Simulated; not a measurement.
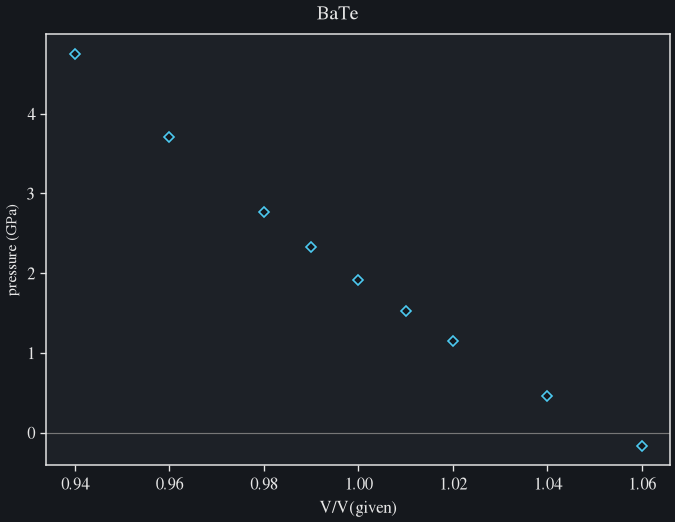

The picture above shows the pressure against V/V(given) for BaTe, space group Fm-3m (No. 225).

Cell as given: a = 4.822 Å, b = 4.822 Å, c = 4.822 Å, α = 60.00°, β = 60.00°, γ = 60.00°; 2 atoms.

Computed with an electronic-structure code: periodic Kohn-Sham DFT of a crystal at fixed atoms, scaled to the stated factor times the given cell; pressure positive in compression. Level: PBEsol.

method all-electron PAW; relativity scalar; k mesh 10×10×10; occupations Fermi–Dirac; smearing width 0.05 eV; nucleus Gaussian.

V(given) is 39.65 Å³/atom.

**Read off the course of the pressure.**

It falls from 4.749 GPa at V/V(given) 0.94 to −0.166 GPa at 1.06, and changes sign near 1.05.

**What does the calculation give for the volume at zero pressure from a fit of the pressures?**

41.8 Å³/atom.

**What does the calculation give for the bulk modulus from that fit?**

32.1 GPa.

Keep in mind: no spin-orbit coupling on heavy atoms.

Cost: 9 timed runs behind this (inputs of 2 atoms) needed 9.3 to 21 s of wall time each (median 10 s), on one thread of Intel Xeon Platinum 8488C (Sapphire Rapids). The hosts were shared, and the program was a development build.
